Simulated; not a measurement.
Here is a crystal structure:

```
W
1.0
     2.87085    0.00000    0.00000
    -1.43543    2.48623    0.00000
     0.00000    0.00000   16.06425
W
6
Direct
  0.66667 0.33333 0.63521
  0.33333 0.66667 0.36479
  0.00000 0.00000 0.78113
  0.66667 0.33333 0.07296
  0.33333 0.66667 0.92704
  0.00000 0.00000 0.21887
```

> Work out the structure from the coordinates.

The element is tungsten. The symmetry is that of P-3m1 (No. 164), on a primitive hexagonal lattice. The cell holds six atoms. W takes three kinds of site: 2d with nine W at 2.87 Å; 2c with twelve W in a cuboctahedral arrangement at 2.87 Å; 2d with twelve W in a cuboctahedral arrangement at 2.87 Å. The contacts within bonding distance build W layers parallel to (001).

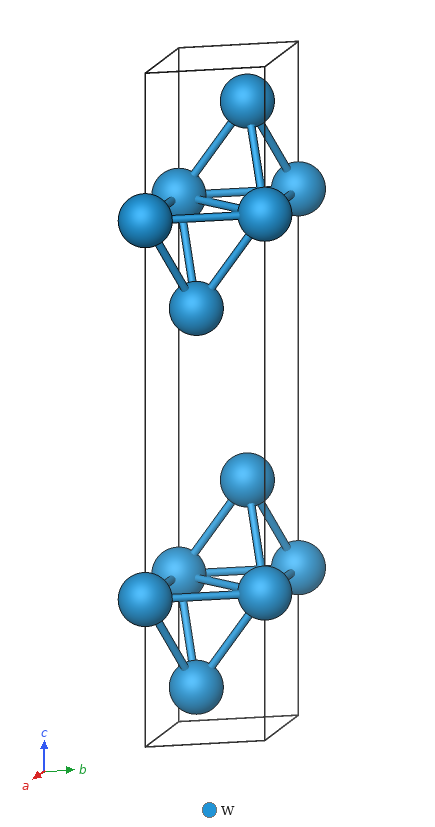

We look at a ball-and-stick model of the crystal slightly off an axis. The parallelepiped is the conventional unit cell. Colours: tungsten blue.

The structure comes from a structure as deposited in the Crystallography Open Database. The crystal was then opened or pressed together across a cut. It went into a calculation with the program.

At this level of theory the run's own cell isn't at rest (stretched, at -21 GPa), so its distances can differ from those at equilibrium, the more so the softer the solid.

Timing: the LDA single point behind this (6 atoms in its input) needed 41 s of wall time on 2 threads of Intel Xeon at 2.5 GHz (Skylake/Cascade Lake), with a peak memory of 0.8 GiB. Launch command: `dft run input.yaml --threads 2 --pin off --max-ram 5120MiB --backend cpu --events-out ev --progress --plain --runs-dir out`. The host was shared with other jobs. The program was a development build.
